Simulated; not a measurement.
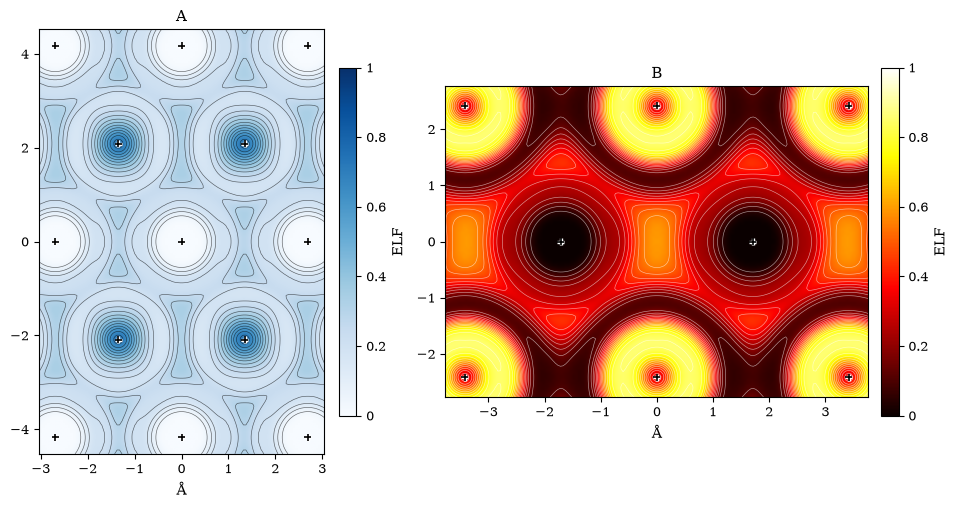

The electron localisation function of 2 systems, each on a plane through atoms (crosses mark nuclei in the plane).

These are results of DFT r2SCAN, scalar-relativistic, plane waves, PAW, not measurements.

System 1: ZnNi, the (011) plane of the conventional cell. Space group P4/mmm; computed without spin polarisation.

System 2: YZn, the (110) plane of the conventional cell. Space group Pm-3m; changed on purpose from its base cell (volume × 0.88); computed pressure about 11 GPa in this cell; computed without spin polarisation.

```
CELL_PARAMETERS angstrom
3.41588 0.00000 0.00000
0.00000 3.41588 0.00000
0.00000 0.00000 3.41588
ATOMIC_POSITIONS crystal
Y 0.00000 0.00000 0.00000
Zn 0.50000 0.50000 0.50000
```

**Match each panel to its system.**

Panel A is system 1, ZnNi: the plane holds Zn and Ni. Zn–Ni (2.48 Å): the ELF is about 0.25 at the midpoint; no localised pair shows between them. Panel B is system 2, YZn: the plane holds Y and Zn. Y–Zn (2.96 Å): the ELF is about 0.20 at the midpoint (no localised pair shows between them).

Wall time of the runs with 2 atoms in the input: r2SCAN single point, 9.2 s; r2SCAN cell relaxation, 3.3 min. They ran on one thread of Arm Neoverse V2. The times give a sense of scale, and aren't a controlled comparison. The hosts were shared with other jobs. The program was a development build.
